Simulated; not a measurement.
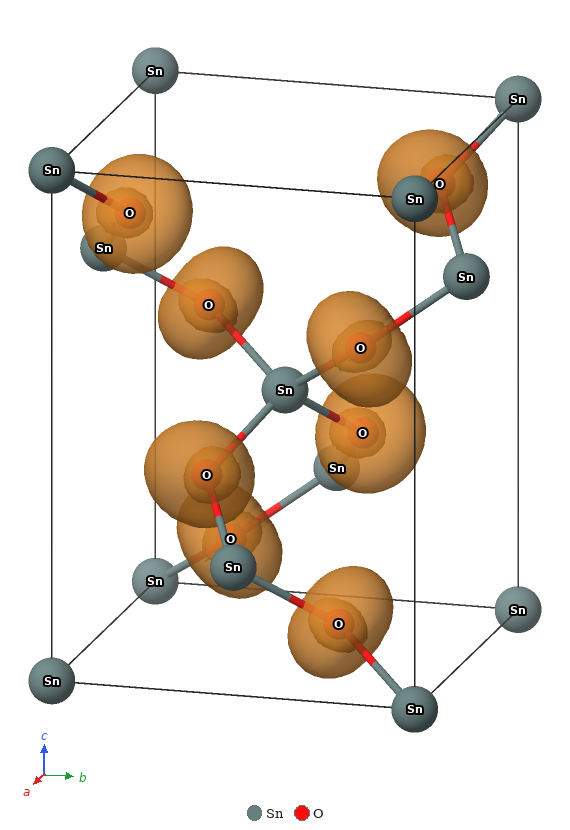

SnO$_{2}$. Isosurface of the electron localisation function at 0.75 (orange), seen slightly off an axis. Core shells and regions of very low density are left out. Sticks mark near contacts.

Space group I-42d.

All numbers below come from DFT PBE, scalar-relativistic, plane waves, PAW.

In a PAW calculation such maps are meaningful between the atoms, not at the nuclei.

```
Sn O
1.0
     5.81797    0.00000    0.00000
     0.00000    5.81797    0.00000
     0.00000    0.00000    8.18849
Sn O
4 8
Cartesian
  0.0000 0.0000 0.0000
  2.9090 2.9090 4.0942
  0.0000 2.9090 2.0471
  2.9090 0.0000 6.1414
  0.8415 1.4545 1.0236
  3.7505 4.3635 5.1178
  1.4545 3.7505 3.0707
  4.3635 0.8415 7.1649
  4.3635 2.0675 3.0707
  1.4545 4.9765 7.1649
  2.0675 1.4545 5.1178
  4.9765 4.3635 1.0236
```

Identify the bonds, lone pairs and shells in this picture.

Answer. The ELF exceeds this value in eight regions wrapped around O (the valence shell of each), counted in one cell of 12 atoms. Any copies at cell faces, edges or corners count once.

Values along some short contacts:
Sn–O (1.97 Å): the ELF peaks at about 0.80 in the valence shell of O, 0.6 Å from its nucleus, and is about 0.25 at the midpoint; no shared electron pair shows on this line.

Time and hardware: the PBE cell relaxation behind this (6 atoms in its input) took 1.9 min on one thread of Arm Neoverse V1, with a peak memory of 0.49 GiB. Launch command: `dft run input.yaml --threads 1 --pin off --max-ram 2560MiB --backend cpu --events-out ev --progress --plain --runs-dir out`. The host was shared with other jobs. The program was a development build.
